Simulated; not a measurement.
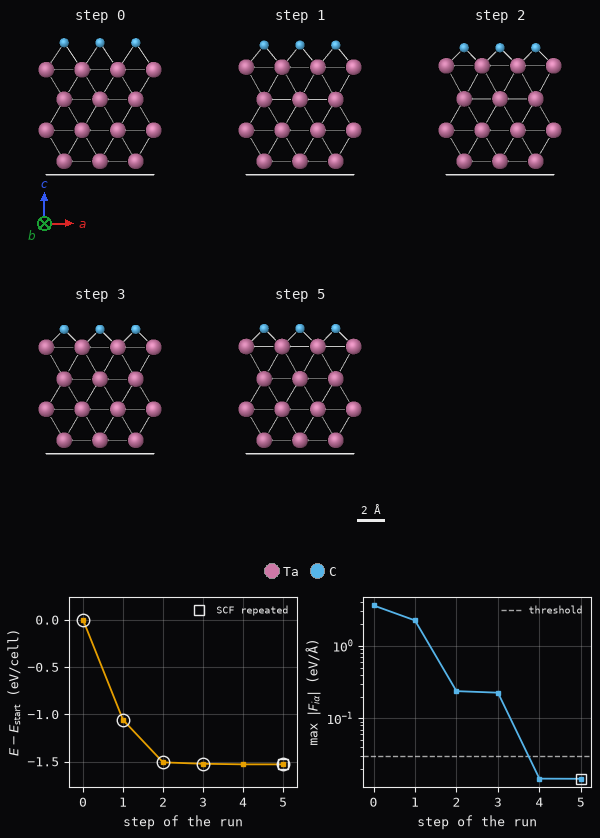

Frames of a constrained relaxation of a slab of composition Ta4C (cut from the Im-3m phase), marked on the history of the run. Style: ball-and-stick. Shown: the 3 × 3 repeat of the cell, outlined in the plane, without the vacuum, along the b axis.

Case: C put at a bridge Ta-Ta site. The slab is the (1 1 0) face of Ta with C on it. 2 atoms are held fixed.

Level of theory: DFT PBEsol, scalar-relativistic, plane waves, PAW.

Input
```yaml
crystal:
  lattice:
    - [2.8410132457, 0.0, 0.0]
    - [-0.9470044152, 2.6785329753, 0.0]
    - [0.0, 0.0, 25.9590328043]
  atoms:
    - { symbol: Ta, position: [0.5, 0.5, 0.3274390099] }
    - { symbol: Ta, position: [0.0, 0.0, 0.416798179] }
    - { symbol: Ta, position: [0.5, 0.5, 0.505847021] }
    - { symbol: Ta, position: [0.0, 0.0, 0.5912936051] }
    - { symbol: C, position: [0.5, 1.0, 0.6691085228] }
basis:
  ecutwfc: 420
kpoints:
  mp_grid: { grid: [11, 11, 1] }
hamiltonian:
  xc: pbesol
scf:
  occupations: { method: gaussian, width: 0.1 }
output:
  forces: true
  eigenvalues: true
relax:
  adjacent_minimum: "off"
  f_tol: 0.03
  max_steps: 70
  constraints: [{ sites: [0, 1] }]
efield:
  axis: 3
  dipole_correction: true
  ramp_width: 0.04
```

Launched with:
```bash
dft run input.yaml --threads 1 --pin off --max-ram 2560MiB --backend cpu --events-out ev --progress --plain --runs-dir out
```

### Describe the path.

The atom that moves furthest is C5 (0.51 Å along the normal (−c)). Largest moves by element: C 0.51 Å, Ta 0.16 Å. The lattice vectors keep their values. Some distances before and after: Ta4–C5 2.469 → 1.958 Å, Ta4–C5 (another image) 3.388 → 3.036 Å, Ta3–Ta4 2.759 → 2.925 Å, Ta3–Ta4 (another image) 3.210 → 3.353 Å. Among the angles between lasting bonds that change: Ta4–C5–Ta4 70.2° → 93.0°. Over 4 accepted moves (5 points after the start) the energy falls by 1.529 eV per cell of the calculation. The largest force component left free by the constraints goes from 3.6 to 0.015 eV/Å. 1 step only repeated the SCF at the same geometry. The run took 110 s on 1 thread of Intel(R) Xeon(R) 6975P-C (Granite Rapids) (shared host), peak memory 0.67 GiB. From step 0 to 1: Ta4 moves most (0.20 Å), energy −1.060 eV per cell of the calculation. From step 1 to 2: C5 moves most (0.19 Å), energy −0.449 eV per cell of the calculation. From step 2 to 3: C5 moves most (0.19 Å), energy −14.8 meV per cell of the calculation. From step 3 to 5: C5 moves most (0.06 Å), energy −6.2 meV per cell of the calculation.

| step | E − E(0), meV/atom | largest force component, eV/Å | note |
| --- | --- | --- | --- |
| 0 | 0.00 | 3.6078 |  |
| 1 | -211.94 | 2.2418 |  |
| 2 | -301.70 | 0.2375 |  |
| 3 | -304.65 | 0.2261 |  |
| 4 | -305.89 | 0.0148 |  |
| 5 | -305.89 | 0.0147 | same geometry, SCF repeated |

Limits of the set-up: the periodic images lie only 2.8 Å apart, so the values are limited by the cell's size.
